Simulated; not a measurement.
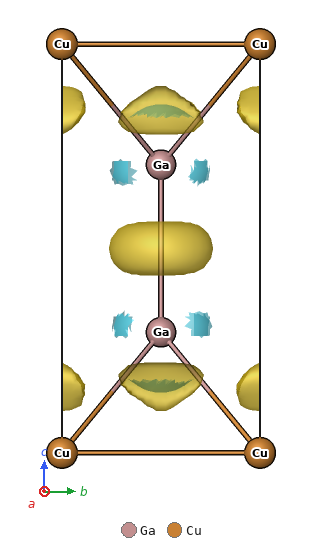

The picture shows: Ga2Cu. Deformation density (self-consistent density less superposed neutral spherical atoms): yellow surfaces at +0.04 and cyan ones at −0.04 e/Å³, in the conventional cell seen along the a axis (the regions close to the nuclei are left out). Cores are masked to 0.8 Å (Ga) and 0.9 Å (Cu).

Space group P4/mmm; not relaxed (largest force 1.0 eV/Å).

The calculation used DFT PBE, scalar-relativistic, plane waves, PAW.

The plotted fields are those of the smooth pseudo-waves, so they aren't physical inside the PAW spheres.

```
Ga Cu
1.0
     2.83000    0.00000    0.00000
     0.00000    2.83000    0.00000
     0.00000    0.00000    5.83900
Ga Cu
2 1
Direct
  0.50000 0.50000 0.29500
  0.50000 0.50000 0.70500
  0.00000 0.00000 0.00000
```

**Describe the bonding charge.**

Ga–Ga (2.39 Å): Δρ is +0.12 e/Å³ at the midpoint, where it peaks: a build-up of bond charge.
Cu–Ga (2.64 Å): Δρ is +0.04 e/Å³ at the midpoint.
Cu–Cu (2.83 Å): Δρ is +0.03 e/Å³ at the midpoint.
Over the whole cell, outside the masked cores, the largest gain, 0.12 e/Å³, lies 1.2 Å from a gallium nucleus, and the largest loss lies at the edge of the masked core of Ga.
In all about 0.21 e an atom is rearranged against the free atoms.
Bader charges: Ga +0.10 and Cu −0.19 e. Among metals such charges hang on how the charge between the atoms is shared out.

**Metal or insulator at this level?**

It is a metal at this level of theory.

The run took 22 s on 1 thread of Arm Neoverse V2, with other jobs on the host, peak memory 0.39 GiB.
